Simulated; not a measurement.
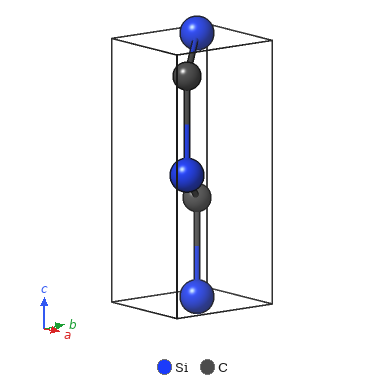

System: SiC, space group P6_3mc (No. 186). The picture shows the conventional cell.

The cell holds 4 atoms.

Calculation: volume and cell lengths of one structure relaxed by several density functionals; plane waves with PAW datasets, Γ-centred k mesh. All runs: no spin polarisation.

```
       setting     value
   occupations  Gaussian
smearing width   0.02 eV
```

The space group named is that of the starting cell.

What does the calculation give for the volume by functional? The cases: PBE+D3(BJ); LDA; PBE.

LDA gives 10.145 Å³/atom, PBE+D3(BJ) 10.282 Å³/atom and PBE 10.501 Å³/atom.

| functional | volume (Å³/atom) | gap on the k mesh (eV) |
| --- | --- | --- |
| PBE+D3(BJ) | 10.282 | 2.268 |
| LDA | 10.145 | 2.131 |
| PBE | 10.501 | 2.308 |

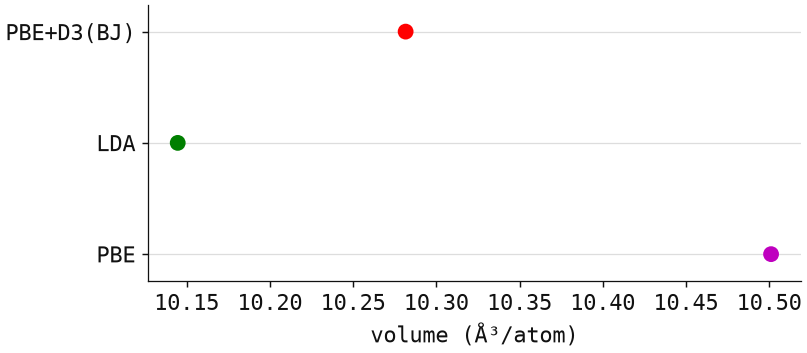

Cost: 3 of the runs behind this (inputs of 4 atoms) took 14 to 34 s of wall time each, on one thread of Arm Neoverse V1 or Intel Xeon at 2.7 GHz. The hosts were shared, so the times are rough. The program was a development build.
